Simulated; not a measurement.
**Run report: P, geometry relaxation (part 1 of 2)**

System: P (Cmce, 4 atoms in the cell).
Method: DFT r2SCAN, scalar-relativistic, plane waves, PAW, no spin polarisation.

The structure derives from an entry of the Crystallography Open Database. Figures and captions count atoms from 1; the log counts them from 0 in places.

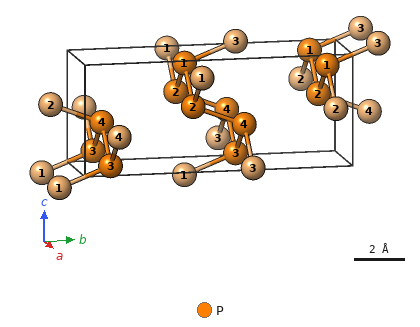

*The structure as given in the input (ball-and-stick view of the cell 2 times as large as that of the calculation, set on its symmetry axes, seen slightly off an axis; neighbours outside the cell are drawn fainter; atoms are numbered from 1 in the order of the input). An atom can appear more than once, as a periodic image.*

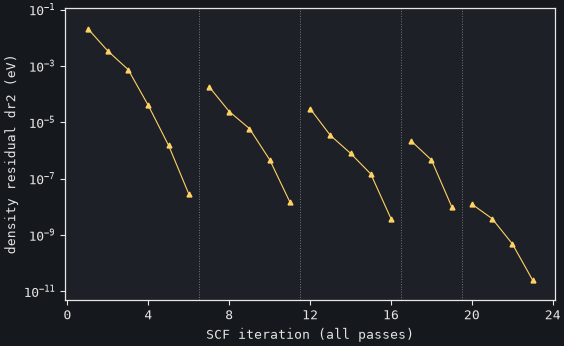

*Convergence of the self-consistent field: density residual dr2 against the SCF iteration. The dotted lines part the SCF passes of the relaxation: geometry steps, rejected trials and re-solves on a re-selected basis.*

The 5 passes take 3 to 6 iterations each, 23 in all.

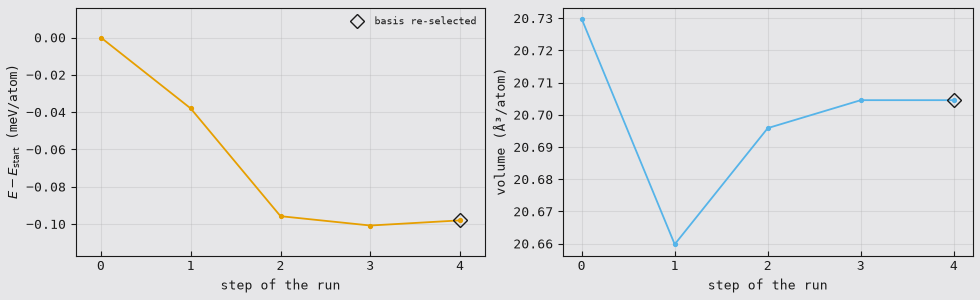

*Progress of the relaxation, step by step (the first geometry is step 0 here and step 1 in the log).*

Over 3 geometry steps the energy falls by 0.1 meV per atom. The largest force component goes from 0.027 to 0.0011 eV/Å. Pressure: −0.10 GPa at the start and 0.00 GPa at the end. The atoms keep their places relative to the cell (all moves are under 0.005 Å). Cell: a 3.306 → 3.300 Å (−0.2 %), b 10.998 → 11.020 Å (+0.2 %), c 4.561 → 4.555 Å (−0.1 %). Volume −0.1 %. The space group stays Cmce (No. 64). A last SCF at the same geometry on a re-selected plane-wave basis shifts the energy by +0.0 meV per atom.

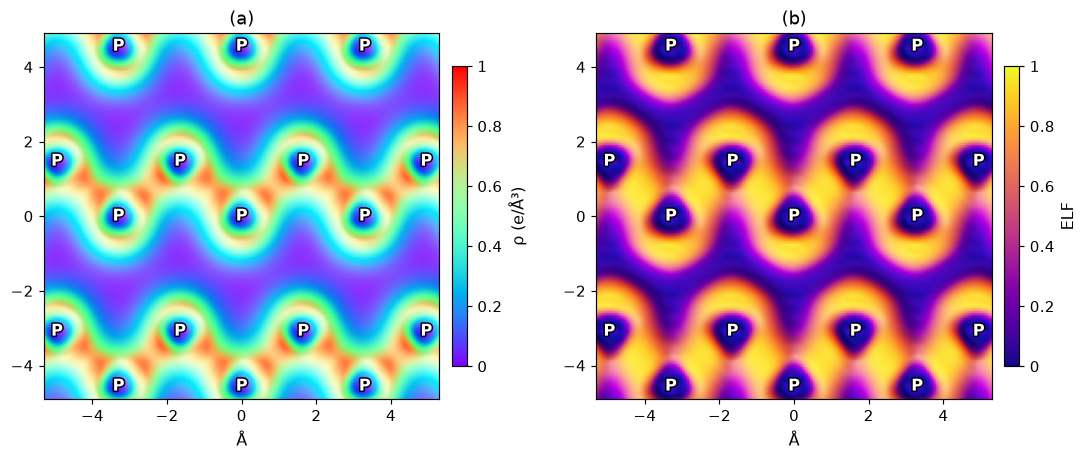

*(a) valence pseudo-density; (b) electron localisation function on the (010) plane of the conventional cell.*

Atoms in the plane: P. Away from the nuclei the density in this plane falls to 0.04 e/Å³ at its lowest. In a PAW calculation such maps are meaningful between the atoms, not at the nuclei.

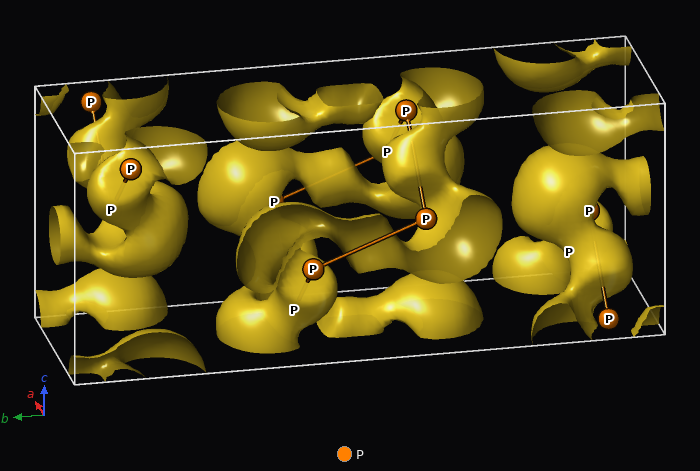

*Isosurface of the electron localisation function at 0.75 (yellow), seen at an oblique angle. Only the valence region is drawn (cores and ρ < 0.01 e/Å³ removed). Sticks mark near contacts. The outline is the cell set on symmetry axes.*

The ELF exceeds this value in sheets that run through the cell in two directions, counted in one cell of 8 atoms. 

The input and output of the run follow.

### Input
```yaml
crystal:
  lattice:
    - [1.6530087505, -5.4990761309, 0.0]
    - [1.6530087505, 5.4990761309, 0.0]
    - [0.0, 0.0, 4.5610121592]
  atoms:
    - { symbol: P, position: [0.0953934769, 0.9046065231, 0.9113265926] }
    - { symbol: P, position: [0.5953934769, 0.4046065231, 0.5886734074] }
    - { symbol: P, position: [0.9046065231, 0.0953934769, 0.0886734074] }
    - { symbol: P, position: [0.4046065231, 0.5953934769, 0.4113265926] }
basis:
  ecutwfc: 500
kpoints:
  mp_grid: { grid: [12, 12, 8] }
hamiltonian:
  xc: r2scan
scf:
  occupations: { method: gaussian, width: 0.01 }
output:
  forces: true
  stress: true
  eigenvalues: true
  write_density: true
  write_potential: true
  elf: true
  volumetric_format: npy
relax:
  adjacent_minimum: "off"
  f_tol: 0.005
  max_steps: 80
  cell: { stress_tol: 0.05 }
```

Run as:
```bash
dft run input.yaml --threads 2 --pin off --max-ram 5120MiB --backend cpu --events-out ev --progress --plain --runs-dir out
```

### The program's output
```
Engine: dft, x86_64-unknown-linux-gnu
Pseudopotentials: kind: paw
Pseudopotential: P, paw, valence charge 5, recommended cutoff 500 eV (meta_gga), P.paw
Functional definition: r2SCAN
  parameter k0 = 0.174
  parameter k1 = 0.065
  parameter a1 = 4.9479
  exchange = r2scan_x(k0 = k0, k1 = k1, a1 = a1)
  correlation = r2scan_c
Crystal: 4 atoms, lattice volume = 82.919 Å³
Basis set: ecut = 500 eV, 2107 PW (Γ), exchange–correlation on 180×180×144 points (64 copies of the dense FFT grid, shifted against one another)
Bands: 14, of which v1, the nominal top of the filled ones, is band 10 counted from 1 (9 counted from 0)
Symmetry: 8 space group operations
Space group: Cmce (ITA 64), of the structure as read, at distance tolerance 4.4e-5 Å
k-points: 215 of 1152
Non-local potential: P, projectors of the file, l = 0: 2, l = 1: 2, l = 2: 2
PAW form: soft (Blöchl's): semilocal exchange-correlation on the pseudo side does not see the compensation charge
PAW frozen core: P, regenerated for the run's functional (the file was generated under x = pbe(κ = 0.804, μ = 0.2195149727645171), c = pbe(β = 0.06672455060314922))
PAW one-centre angular grid: P, 302 points (default); XC on 160 Gauss nodes
Initial density: superposition of atomic densities (neutral atoms: chi_scale 0, normalization atom), corrected by the library's trained network
Initial wavefunctions: pseudopotential atomic-orbital guess
Functional: x = r2scan, c = r2scan; τ floored in thin density (d = 2e-4 eV/Å³)
SCF iter   1: F=—  HF=-3036.628705 eV  |F-HF|=—  |Δ(HF+E_count)|=         —  Δρ=4.61e-3  dr2=2.14e-2  dr2_τ=3.22e-2  ethr=1.77e-3  ⟨swp⟩=8.0  Hψ=23124  notcnv=0
preconditioner: auto → none  [insulator: Δε(μ)=0.262 eV  Ē_g=9.429 eV  σ=0.010 eV  W_gap=1.00  n_scr=12 (ndim 8)  ℏωp=18.2 eV  f_vac=0.000  D(μ)=0.00/eV (n_scr^D=0)  ε∞_Penn≈4.7]
SCF iter   2: F=—  HF=-3036.657769 eV  |F-HF|=—  |Δ(HF+E_count)|=   2.91e-2  Δρ=2.23e-3  dr2=3.38e-3  dr2_τ=1.21e-4  ethr=1.07e-4  ⟨swp⟩=3.7  Hψ=8762  notcnv=0
SCF iter   3: F=—  HF=-3036.657667 eV  |F-HF|=—  |Δ(HF+E_count)|=   1.03e-4  Δρ=1.07e-3  dr2=7.47e-4  dr2_τ=2.09e-5  ethr=1.69e-5  ⟨swp⟩=3.0  Hψ=5964  notcnv=0
SCF iter   4: F=—  HF=-3036.657673 eV  |F-HF|=—  |Δ(HF+E_count)|=   5.97e-6  Δρ=2.56e-4  dr2=3.96e-5  dr2_τ=1.66e-6  ethr=3.74e-6  ⟨swp⟩=2.1  Hψ=5414  notcnv=0
SCF iter   5: F=—  HF=-3036.657696 eV  |F-HF|=—  |Δ(HF+E_count)|=   2.30e-5  Δρ=4.92e-5  dr2=1.52e-6  dr2_τ=5.75e-8  ethr=1.98e-7  ⟨swp⟩=2.7  Hψ=6135  notcnv=0
SCF iter   6: F=-3036.657697 eV  HF=-3036.657697 eV  |F-HF|=2.03e-8  |Δ(HF+E_count)|=   9.60e-7  Δρ=6.85e-6  dr2=2.87e-8  dr2_τ=1.05e-9  ethr=5.00e-10  ⟨swp⟩=11.3  Hψ=29465  notcnv=0
SCF 1 converged in 6 iterations: F = -3036.657697 eV  dr2 = 2.87e-8
  Residual-converged pass: ⟨swp⟩=1.2  Hψ=3938  notcnv=0  max |occ|·‖R‖ = 7.1e-9 eV (tolerance 1.0e-8 eV)  dr2=2.87e-8  dr2_τ=1.05e-9  dr2_onsite=6.37e-10  max |Δocc| = 5.9e-99
  greatest PAW one-centre occupation: 0.806 electrons in one spin orbital (limit 2), on the P atom at site 3 (counted from 0), in its partial waves of l = 0
relax step   1: F+E_penalty+E_count = -3036.65769657 eV  Δ(F+E_penalty+E_count) = +0.000e0 eV  max|allowed force component| = 2.679e-2 eV/Å  Δτ_max = 0.0000 Å  P = -0.101 GPa  Ω = 82.919 Å³  (6 SCF iters, dr2 threshold 1.00e-7 eV, accepted)
Crystal: 4 atoms, lattice volume = 82.639 Å³
Initial density: handed on by an earlier stage of this run
Initial wavefunctions: those handed on with the density
iter 1 solved again at ethr=9.14e-7 eV; its pass at ethr=3.10e-3 eV (dr2=1.83e-4 eV) is discarded
SCF iter   1: F=—  HF=-3036.657693 eV  |F-HF|=—  |Δ(HF+E_count)|=         —  Δρ=4.31e-4  dr2=1.85e-4  dr2_τ=4.57e-5  ethr=9.14e-7  ⟨swp⟩=3.0  Hψ=25539  notcnv=0
preconditioner: auto → none  [insulator: Δε(μ)=0.241 eV  Ē_g=9.439 eV  σ=0.010 eV  W_gap=1.00  n_scr=12 (ndim 8)  ℏωp=18.3 eV  f_vac=0.000  D(μ)=0.00/eV (n_scr^D=0)  ε∞_Penn≈4.7]
SCF iter   2: F=—  HF=-3036.657847 eV  |F-HF|=—  |Δ(HF+E_count)|=   1.53e-4  Δρ=1.87e-4  dr2=2.42e-5  dr2_τ=4.20e-7  ethr=9.14e-7  ⟨swp⟩=2.1  Hψ=5612  notcnv=0
SCF iter   3: F=—  HF=-3036.657849 eV  |F-HF|=—  |Δ(HF+E_count)|=   1.99e-6  Δρ=7.90e-5  dr2=6.00e-6  dr2_τ=1.03e-7  ethr=1.21e-7  ⟨swp⟩=2.2  Hψ=4738  notcnv=0
SCF iter   4: F=—  HF=-3036.657849 eV  |F-HF|=—  |Δ(HF+E_count)|=  7.18e-10  Δρ=2.52e-5  dr2=4.71e-7  dr2_τ=1.19e-8  ethr=3.00e-8  ⟨swp⟩=2.1  Hψ=4614  notcnv=0
SCF iter   5: F=-3036.657849 eV  HF=-3036.657849 eV  |F-HF|=1.39e-8  |Δ(HF+E_count)|=   1.18e-7  Δρ=6.24e-6  dr2=1.48e-8  dr2_τ=2.99e-10  ethr=2.00e-9  ⟨swp⟩=12.1  Hψ=26522  notcnv=0
SCF 2 converged in 5 iterations: F = -3036.657849 eV  dr2 = 1.48e-8
relax step   2: F+E_penalty+E_count = -3036.65784881 eV  Δ(F+E_penalty+E_count) = -1.522e-4 eV  max|allowed force component| = 4.317e-2 eV/Å  Δτ_max = 0.0032 Å  P = +0.072 GPa  Ω = 82.639 Å³  energy of the carried Pulay correction = +2.766e-5 eV  (5 SCF iters, dr2 threshold 4.00e-7 eV, accepted)
Crystal: 4 atoms, lattice volume = 82.784 Å³
iter 1 solved again at ethr=1.72e-7 eV; its pass at ethr=3.10e-3 eV (dr2=3.43e-5 eV) is discarded
SCF iter   1: F=—  HF=-3036.658045 eV  |F-HF|=—  |Δ(HF+E_count)|=         —  Δρ=1.74e-4  dr2=3.06e-5  dr2_τ=1.07e-5  ethr=1.72e-7  ⟨swp⟩=3.9  Hψ=25593  notcnv=0
preconditioner: auto → none  [insulator: Δε(μ)=0.251 eV  Ē_g=9.435 eV  σ=0.010 eV  W_gap=1.00  n_scr=12 (ndim 8)  ℏωp=18.3 eV  f_vac=0.000  D(μ)=0.00/eV (n_scr^D=0)  ε∞_Penn≈4.7]
SCF iter   2: F=—  HF=-3036.658079 eV  |F-HF|=—  |Δ(HF+E_count)|=   3.43e-5  Δρ=7.72e-5  dr2=3.45e-6  dr2_τ=8.10e-8  ethr=1.53e-7  ⟨swp⟩=2.1  Hψ=4764  notcnv=0
SCF iter   3: F=—  HF=-3036.658080 eV  |F-HF|=—  |Δ(HF+E_count)|=   9.83e-7  Δρ=3.13e-5  dr2=7.94e-7  dr2_τ=1.53e-8  ethr=1.72e-8  ⟨swp⟩=2.2  Hψ=4681  notcnv=0
SCF iter   4: F=—  HF=-3036.658080 eV  |F-HF|=—  |Δ(HF+E_count)|=   9.74e-8  Δρ=1.20e-5  dr2=1.47e-7  dr2_τ=2.81e-9  ethr=3.97e-9  ⟨swp⟩=2.2  Hψ=4870  notcnv=0
SCF iter   5: F=-3036.658080 eV  HF=-3036.658080 eV  |F-HF|=9.43e-10  |Δ(HF+E_count)|=   4.82e-9  Δρ=2.63e-6  dr2=3.81e-9  dr2_τ=4.47e-11  ethr=6.67e-10  ⟨swp⟩=11.4  Hψ=24552  notcnv=0
SCF 3 converged in 5 iterations: F = -3036.658080 eV  dr2 = 3.81e-9
```
